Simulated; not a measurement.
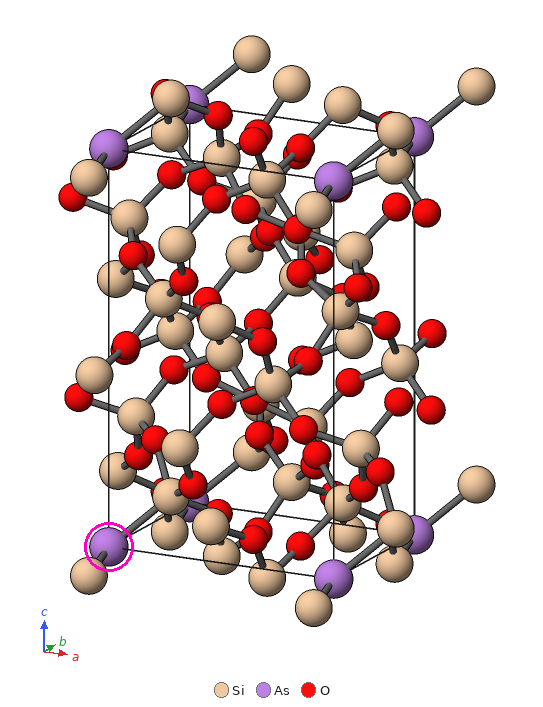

Structure drawing (ball-and-stick), viewed slightly off an axis. The simulation cell is outlined; an atom on or near a face, edge or corner is repeated at each equivalent position. The first bonded neighbours in the surrounding cells are also shown.

Cell: a = 8.52 Å, b = 8.52 Å, c = 10.82 Å, α = 90.00°, β = 90.00°, γ = 120.00°.

Bonds are drawn for As–Si up to 2.67 Å, O–Si up to 2.05 Å (cut-off distances).

The composition is Si$_{18}$AsO$_{35}$.

What are the neighbours of O?

Each O has two Si in a bent arrangement at about 1.6 to 1.7 Å.

Look at the ringed atom: what is it and what does it bond to?

It is the only arsenic atom in the cell, bonded to two Si in a bent arrangement at about 2.2 Å.

What kind of network do the bonds form?

The bonds build a three-dimensional framework.

The initial geometry was a measured structure from the Crystallography Open Database, repeated into a supercell with a point defect put in. The atoms were relaxed in a fixed cell with DFT, PBE, plane-wave PAW, scalar-relativistic.

Time and hardware: the run behind this (54 atoms in its input) took 8.4 min on 4 threads of Arm Neoverse V1, with a peak memory of 3.5 GiB. The command was `dft run input.yaml --threads 4 --pin off --max-ram 8192MiB --backend cpu --events-out ev --progress --plain --runs-dir out`. The host was shared, so the time is rough. The program was a development build.
